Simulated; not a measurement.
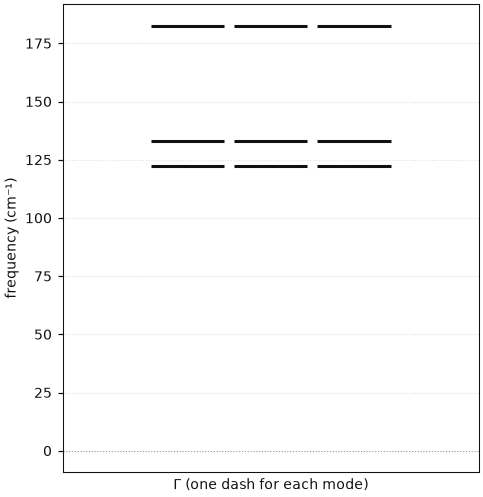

The picture above shows the zone-centre optical phonon frequencies (the three acoustic modes are left out).

Computed with an electronic-structure code: harmonic phonon frequencies at the zone centre with atoms at rest in the given cell, without the long-range term of polar modes, the three translations left out, imaginary frequencies are negative; plane waves with PAW datasets, Γ-centred k mesh. Level: PBEsol, no spin polarisation.

Question: For which of these solids was it computed?
A. Cu₃Pd, Pm-3m (No. 221), 12.5 Å³/atom
B. YPd₃, Pm-3m (No. 221), 17.0 Å³/atom
C. InP₃, R-3m (No. 166), 19.6 Å³/atom

Answer: B, YPd₃: modes from 122.2 to 182.6 cm⁻¹. The others give: Cu₃Pd, modes from 146.5 to 238.2 cm⁻¹; InP₃, modes from 71.0 to 408.7 cm⁻¹.

For Cu₃Pd, limits of the calculation: a known weakness of the program can leave such a cell on a higher state; metal sensitive to the k mesh.

For InP₃, limits of the calculation: metal sensitive to the k mesh.

For YPd₃, limits of the calculation: metal sensitive to the k mesh.

Cost: 3 timed runs behind this (PBEsol phonon) took 1.8 to 12 min of wall time each, on 1 to 4 threads of Arm Neoverse V1. Launch command of the longest: `dft run input.yaml --threads 1 --pin off --max-ram 3072MiB --backend cpu --events-out ev --progress --plain --runs-dir out`. The hosts were shared, so the times are rough. The program was a development build.
